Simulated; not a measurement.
## Two runs on Si31O

System: Si31O (defect cell, 32 atoms in the cell, total charge +1).
Method of run A: DFT PBE, scalar-relativistic, plane waves, PAW, spin-polarised.

The structure derives from an entry of the Crystallography Open Database. Text and figures count atoms from 1; the logs count them from 0 in places.

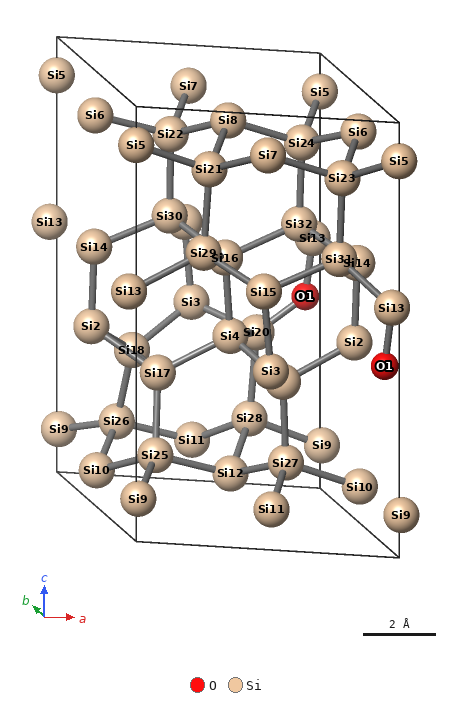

Figure 1. The input geometry (ball-and-stick view of the cell of the calculation, seen slightly off an axis; atoms are numbered from 1 in the order of the input). An atom can appear more than once, as a periodic image.

The input, run A:
```yaml
crystal:
  lattice:
    - [7.5896, 0.0, 0.0]
    - [-3.7948, 6.572786, 0.0]
    - [0.0, 0.0, 12.7099]
  atoms:
    - { symbol: O, position: [-0.065718979, -0.0328784719, 0.4436380671], spin: 0.2 }
    - { symbol: Si, position: [-0.0234950381, 0.4882447636, 0.4160543186] }
    - { symbol: Si, position: [0.5118768224, 0.0009248654, 0.410124274] }
    - { symbol: Si, position: [0.5118582575, 0.510910932, 0.4101303646] }
    - { symbol: Si, position: [-0.0005909491, -0.0002709963, 0.9117405557] }
    - { symbol: Si, position: [-0.0057803778, 0.4971133711, 0.8998860206] }
    - { symbol: Si, position: [0.5005831922, -0.0005812741, 0.9065010896] }
    - { symbol: Si, position: [0.5005842233, 0.5011708054, 0.9064848471] }
    - { symbol: Si, position: [0.0089126301, 0.0044641463, 0.09812136] }
    - { symbol: Si, position: [0.000722148, 0.5003770292, 0.0838262058] }
    - { symbol: Si, position: [0.5136060166, -0.0010948955, 0.0933460234] }
    - { symbol: Si, position: [0.5136058209, 0.514708235, 0.093343496] }
    - { symbol: Si, position: [-0.0325890188, -0.0163282085, 0.5763380398], spin: 0.2 }
    - { symbol: Si, position: [-0.0108270192, 0.4945614181, 0.5983242012] }
    - { symbol: Si, position: [0.4846028628, -0.0017827282, 0.5931537408] }
    - { symbol: Si, position: [0.4845665773, 0.486366813, 0.5931568272] }
    - { symbol: Si, position: [0.2163188989, 0.4459879983, 0.3249829282], spin: 0.2 }
    - { symbol: Si, position: [0.2162328853, 0.7704396814, 0.3250061963], spin: 0.2 }
    - { symbol: Si, position: [0.6564310236, 0.328205956, 0.3393082137] }
    - { symbol: Si, position: [0.7162378619, 0.8580890117, 0.3703676115], spin: 0.2 }
    - { symbol: Si, position: [0.3273697505, 0.163675387, 0.841875943] }
    - { symbol: Si, position: [0.3317350722, 0.6658803526, 0.8424460931] }
    - { symbol: Si, position: [0.8320151825, 0.1605027865, 0.840677276] }
    - { symbol: Si, position: [0.8320421732, 0.6715505977, 0.8406828203] }
    - { symbol: Si, position: [0.176401911, 0.3453974236, 0.1499735461] }
    - { symbol: Si, position: [0.1764164913, 0.8310298543, 0.1499722003] }
    - { symbol: Si, position: [0.6697357029, 0.3348681893, 0.1530546816] }
    - { symbol: Si, position: [0.6847957913, 0.8424105503, 0.1738925939] }
    - { symbol: Si, position: [0.3015210739, 0.1507484689, 0.6511578735] }
    - { symbol: Si, position: [0.3272147074, 0.6636191027, 0.6553286422] }
    - { symbol: Si, position: [0.8190991618, 0.1570215303, 0.6550094516] }
    - { symbol: Si, position: [0.819077308, 0.6620085347, 0.6549989059] }
magnetization:
  spin_polarized: true
total_charge: 1
basis:
  ecutwfc: 420
  fft_grid_basis: typed
kpoints:
  mp_grid: { grid: [3, 3, 1] }
hamiltonian:
  xc: pbe
  pseudopotentials: { kind: paw }
scf:
  occupations: { method: gaussian, width: 0.05 }
output:
  forces: true
  stress: false
  eigenvalues: true
  bader: true
  write_density: true
  volumetric_format: npy
  populations: true
```

Command:
```bash
dft run input.yaml --threads 4 --pin off --max-ram 10240MiB --backend cpu --events-out ev --progress --plain --runs-dir out
```

Hardware: 4 threads of Arm Neoverse V2, 24 GiB of memory available, shared host.

Output, shortened to warnings, some set-up lines, iterations and results (run A):
```
WARN: the starting moments were not kept: the SCF closed with an absolute magnetisation of 1.1e-4 μB, where they sum to 1 μB in size (5 sites). That is at most 0.1 of that sum. Measured as dr2_m measures the in/out step, that magnetisation stands 1.4e-10 eV from none, at or under the dr2_threshold of 1.0e-7 eV: it is no larger than a step whose dr2_m would equal this threshold. The system may …
Basis set: ecut = 420 eV, 12427 PW (Γ), exchange–correlation on 108×108×180 points (8 copies of the dense FFT grid, shifted against one another)
Symmetry: 1 space group operations
k-points: 5 of 9 (time reversal used)
Initial density: superposition of atomic densities (chi_scale 0.1, normalization cell, long waves kept (reshape's long-wave potential 0.96 eV rms))
[...]
SCF iter   1: F=—  HF=-20293.003350 eV  |F-HF|=—  |Δ(HF+E_count)|=         —  Δρ=4.09e-2 (↑4.09e-2 ↓4.05e-2)  dr2=1.23e2  dr2_m=2.49e-2  M=0.377 μB ∫|m|=0.467 μB  β_m=0.30  …
SCF iter   2: F=—  HF=-20287.230119 eV  |F-HF|=—  |Δ(HF+E_count)|=    5.77e0  Δρ=2.31e-2 (↑2.18e-2 ↓2.31e-2)  dr2=2.64e1  dr2_m=3.08e-2  M=0.283 μB ∫|m|=0.321 μB  β_m=0.30  …
SCF iter   3: F=—  HF=-20284.983862 eV  |F-HF|=—  |Δ(HF+E_count)|=    2.25e0  Δρ=1.43e-2 (↑1.43e-2 ↓1.42e-2)  dr2=1.70e1  dr2_m=1.46e-2  M=0.223 μB ∫|m|=0.258 μB  β_m=0.30  …
SCF iter   4: F=—  HF=-20282.559808 eV  |F-HF|=—  |Δ(HF+E_count)|=    2.42e0  Δρ=9.95e-3 (↑9.95e-3 ↓8.34e-3)  dr2=4.90e0  dr2_m=8.14e-3  M=0.199 μB ∫|m|=0.224 μB  β_m=0.30  …
SCF iter   5: F=—  HF=-20282.096316 eV  |F-HF|=—  |Δ(HF+E_count)|=   4.63e-1  Δρ=5.05e-3 (↑5.05e-3 ↓4.12e-3)  dr2=1.61e0  dr2_m=6.38e-3  M=0.180 μB ∫|m|=0.202 μB  β_m=0.30  …
[... 8 lines ...]
SCF iter  14: F=—  HF=-20281.950876 eV  |F-HF|=—  |Δ(HF+E_count)|=   7.70e-5  Δρ=9.03e-6 (↑9.03e-6 ↓6.63e-6)  dr2=3.69e-6  dr2_m=1.69e-7  M=-0.002 μB ∫|m|=0.002 μB  β_m=0.96  …
SCF iter  15: F=—  HF=-20281.950878 eV  |F-HF|=—  |Δ(HF+E_count)|=   1.74e-6  Δρ=2.85e-6 (↑2.85e-6 ↓2.02e-6)  dr2=3.65e-7  dr2_m=9.94e-9  M=-0.001 μB ∫|m|=0.001 μB  β_m=0.98  …
SCF iter  16: F=—  HF=-20281.950878 eV  |F-HF|=—  |Δ(HF+E_count)|=   1.84e-7  Δρ=6.49e-7 (↑5.50e-7 ↓6.49e-7)  dr2=1.07e-8  dr2_m=1.17e-9  M=-0.000 μB ∫|m|=0.000 μB  β_m=0.99  …
SCF iter  17: F=-20281.950878 eV  HF=-20281.950878 eV  |F-HF|=3.35e-10  |Δ(HF+E_count)|=   6.69e-9  Δρ=2.03e-7 (↑1.75e-7 ↓2.03e-7)  dr2=1.25e-9  dr2_m=1.11e-10  M=-0.000 μB …
SCF 1 converged in 17 iterations: F = -20281.950878 eV  dr2 = 1.25e-9
WARN: the starting moments were not kept: the SCF closed with an absolute magnetisation of 1.1e-4 μB, where they sum to 1 μB in size (5 sites). That is at most 0.1 of that sum. Measured as dr2_m measures the in/out step, that magnetisation stands 1.4e-10 eV from none, at or under the dr2_threshold …
SCF converged after 17 iterations
Magnetization: -0.0001 μB (64.5000 up, 64.5000 down)
Absolute magnetization: 0.0001 μB (∫|ρ↑−ρ↓|, with the PAW one-centre terms)
Spin contamination: 0.0000 ħ² per cell (⟨S²⟩ above its minimum at these occupations)
[...]
```

For run B the input was changed thus:
```diff
-total_charge: 1
```

What does this change do to the results?

The total energies belong to different systems, so their difference says nothing on which is more stable or more accurate. A gap of 0.59 eV opens on the mesh, where run A has none. The largest force goes from 0.310 to 0.015 eV/Å. A charged cell is computed with a uniform neutralising background, so its energy and pressure depend on the cell and aren't those of a real crystal. The SCF takes 15 iterations against 17.

Output, shortened to warnings, some set-up lines, iterations and results (run B):
```
WARN: the starting moments were not kept: the SCF closed with an absolute magnetisation of 1.2e-5 μB, where they sum to 1 μB in size (5 sites). That is at most 0.1 of that sum. Measured as dr2_m measures the in/out step, that magnetisation stands 2.5e-12 eV from none, at or under the dr2_threshold of 1.0e-7 eV: it is no larger than a step whose dr2_m would equal this threshold. The system may …
Basis set: ecut = 420 eV, 12427 PW (Γ), exchange–correlation on 108×108×180 points (8 copies of the dense FFT grid, shifted against one another)
Symmetry: 1 space group operations
k-points: 5 of 9 (time reversal used)
Initial density: superposition of atomic densities (chi_scale 0.1, normalization cell, long waves kept (reshape's long-wave potential 0.96 eV rms))
[...]
SCF iter   1: F=—  HF=-20288.194985 eV  |F-HF|=—  |Δ(HF+E_count)|=         —  Δρ=4.65e-2 (↑4.43e-2 ↓4.65e-2)  dr2=1.62e2  dr2_m=6.44e-2  M=0.663 μB ∫|m|=0.701 μB  β_m=0.30  …
SCF iter   2: F=—  HF=-20281.445734 eV  |F-HF|=—  |Δ(HF+E_count)|=    6.75e0  Δρ=2.52e-2 (↑2.29e-2 ↓2.52e-2)  dr2=2.47e1  dr2_m=5.18e-2  M=0.000 μB ∫|m|=0.175 μB  β_m=0.30  …
SCF iter   3: F=—  HF=-20278.165884 eV  |F-HF|=—  |Δ(HF+E_count)|=    3.28e0  Δρ=1.47e-2 (↑1.42e-2 ↓1.47e-2)  dr2=9.67e0  dr2_m=2.68e-2  M=0.000 μB ∫|m|=0.139 μB  β_m=0.30  …
SCF iter   4: F=—  HF=-20276.378302 eV  |F-HF|=—  |Δ(HF+E_count)|=    1.79e0  Δρ=8.29e-3 (↑8.29e-3 ↓6.43e-3)  dr2=2.07e0  dr2_m=1.44e-2  M=0.000 μB ∫|m|=0.110 μB  β_m=0.30  …
SCF iter   5: F=—  HF=-20275.993878 eV  |F-HF|=—  |Δ(HF+E_count)|=   3.84e-1  Δρ=2.71e-3 (↑2.71e-3 ↓2.26e-3)  dr2=2.45e-1  dr2_m=8.29e-3  M=0.000 μB ∫|m|=0.083 μB  β_m=0.30  …
[... 6 lines ...]
SCF iter  12: F=—  HF=-20275.992920 eV  |F-HF|=—  |Δ(HF+E_count)|=   1.08e-4  Δρ=1.27e-5 (↑7.83e-6 ↓1.27e-5)  dr2=4.23e-6  dr2_m=1.09e-7  M=0.000 μB ∫|m|=0.000 μB  β_m=0.86  …
SCF iter  13: F=—  HF=-20275.992922 eV  |F-HF|=—  |Δ(HF+E_count)|=   2.02e-6  Δρ=2.64e-6 (↑2.64e-6 ↓1.83e-6)  dr2=1.60e-7  dr2_m=1.27e-8  M=0.000 μB ∫|m|=0.000 μB  β_m=0.93  …
SCF iter  14: F=—  HF=-20275.992922 eV  |F-HF|=—  |Δ(HF+E_count)|=   1.66e-7  Δρ=6.92e-7 (↑6.79e-7 ↓6.92e-7)  dr2=3.43e-8  dr2_m=7.60e-10  M=0.000 μB ∫|m|=0.000 μB  β_m=0.96  …
SCF iter  15: F=-20275.992922 eV  HF=-20275.992922 eV  |F-HF|=2.44e-9  |Δ(HF+E_count)|=   2.01e-8  Δρ=2.33e-7 (↑2.33e-7 ↓2.32e-7)  dr2=6.29e-9  dr2_m=1.16e-11  M=0.000 μB …
SCF 1 converged in 15 iterations: F = -20275.992922 eV  dr2 = 6.29e-9
WARN: the starting moments were not kept: the SCF closed with an absolute magnetisation of 1.2e-5 μB, where they sum to 1 μB in size (5 sites). That is at most 0.1 of that sum. Measured as dr2_m measures the in/out step, that magnetisation stands 2.5e-12 eV from none, at or under the dr2_threshold …
SCF converged after 15 iterations
Magnetization: 0.0000 μB (65.0000 up, 65.0000 down)
Absolute magnetization: 0.0000 μB (∫|ρ↑−ρ↓|, with the PAW one-centre terms)
Spin contamination: 0.0000 ħ² per cell (⟨S²⟩ above its minimum at these occupations)
[...]
```

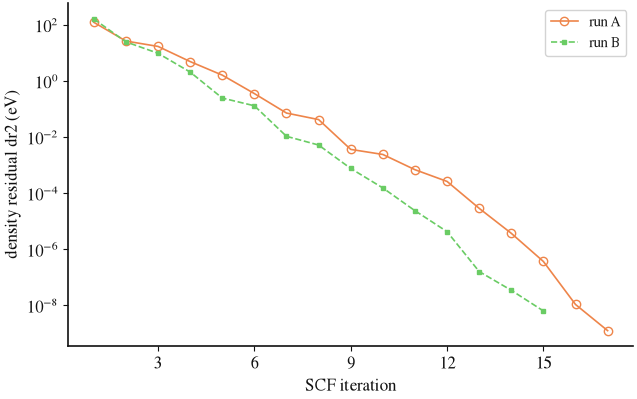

Figure 2. Convergence of the two runs: density residual dr2 against the SCF iteration. Run A takes 17 iterations in all, and run B takes 15.

The two runs side by side:

| quantity | run A | run B |
| --- | --- | --- |
| outcome | converged | converged |
| free energy per atom (eV) | −633.8110 | −633.6248 |
| energy per atom, smearing taken to zero (eV) | −633.8107 | −633.6248 |
| gap on the mesh (eV) | 0.00 | 0.59 |
| net moment of the cell (μB) | 0.00 | 0.00 |
| absolute moment of the cell (μB) | 0.00 | 0.00 |
| largest force (eV/Å) | 0.310 | 0.015 |
| SCF iterations | 17 | 15 |
| irreducible k-points | 5 | 5 |
| plane waves at Γ | 12427 | 12427 |
| wall time (shared host) | 2.5 min | 2.5 min |

For both runs: Warnings: starting moments were lost or changed. For run A: The cell is charged and computed with a neutralising background, so its energy and pressure depend on the cell and aren't those of a real crystal. The k-point mesh may be coarse for a cell of this size, so the results may not be converged.
